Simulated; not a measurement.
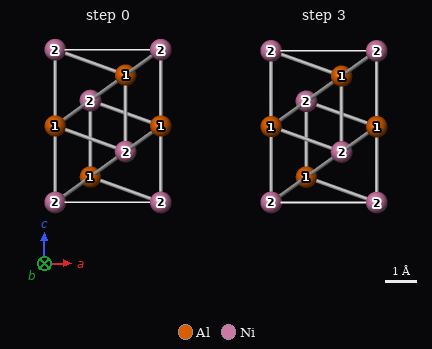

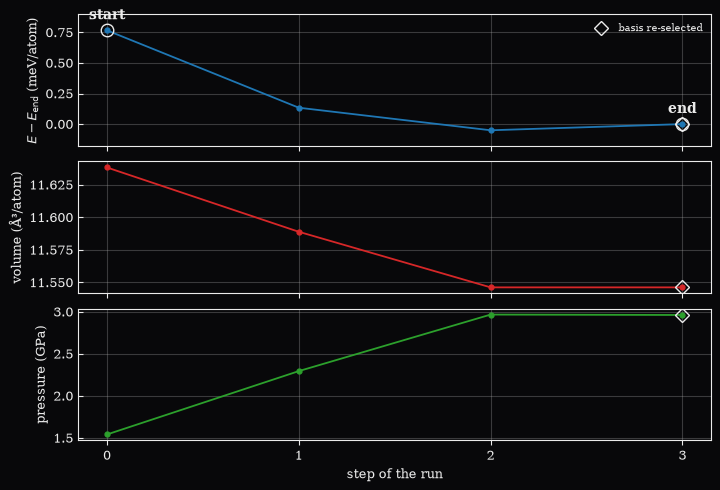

First and last geometry of a relaxation of a crystal of AlNi (set up in R-3m), with the history of the run. A ball-and-stick model of the conventional cell (3 times the calculation's cell), seen along the b axis. Lengths and directions refer to the drawn axes.

Case: film's bulk on the substrate's plane, third vector and atoms relaxed.

Theory: DFT r2SCAN, scalar-relativistic, plane waves, PAW.

Input
```yaml
crystal:
  lattice:
    - [4.0065530061, 0.0, 0.0]
    - [-2.0032765031, 3.4697766849, 0.0]
    - [-2.0032765031, 1.1565922283, 1.6743406332]
  atoms:
    - { symbol: Al, position: [0.5, 0.5, 0.5] }
    - { symbol: Ni, position: [0.0, 0.0, 0.0] }
basis:
  ecutwfc: 500
kpoints:
  mp_grid: { grid: [9, 9, 20] }
hamiltonian:
  xc: r2scan
scf:
  occupations: { method: gaussian, width: 0.1 }
output:
  forces: true
  stress: true
  eigenvalues: true
relax:
  adjacent_minimum: "off"
  f_tol: 0.01
  max_steps: 50
  cell: { fix: [a, b, gamma], stress_tol: 0.1 }
```

Run as
```bash
dft run input.yaml --threads 8 --pin off --max-ram 20480MiB --backend cpu --events-out ev --progress --plain --runs-dir out
```

### Did the run converge, and what did it change?

It converged. No atom moves by more than 0.005 Å relative to the cell. Cell: a = b unchanged at 4.007 Å, c 5.023 → 4.983 Å (−0.8 %). Volume −0.8 %. Some distances before and after: Al1–Ni2 2.512 → 2.492 Å. The space group, which depends on the tolerance, stays R-3m (No. 166). After 2 accepted moves (3 points after the start) the energy has fallen by 0.8 meV per atom. All forces vanish by symmetry, so only the cell relaxes. Pressure: 1.54 GPa at the start and 2.96 GPa at the end. The SCF was repeated once at an unchanged geometry on a basis and grid sized afresh for the cell, which shifted the energy by 0.1 meV per atom at most.

```
step  E − E(0), meV/atom  pressure, GPa  volume, Å³/atom                      note
   0                0.00           1.54           11.638                          
   1               -0.63           2.29           11.589                          
   2               -0.82           2.97           11.546                          
   3               -0.77           2.96           11.546  same geometry, new basis
```

Run time: the r2SCAN cell relaxation behind this (2 atoms in its input) took 17 s on 8 threads of Intel Xeon at 2.7 GHz, with a peak memory of 0.69 GiB. The host was shared, and the program was a development build.
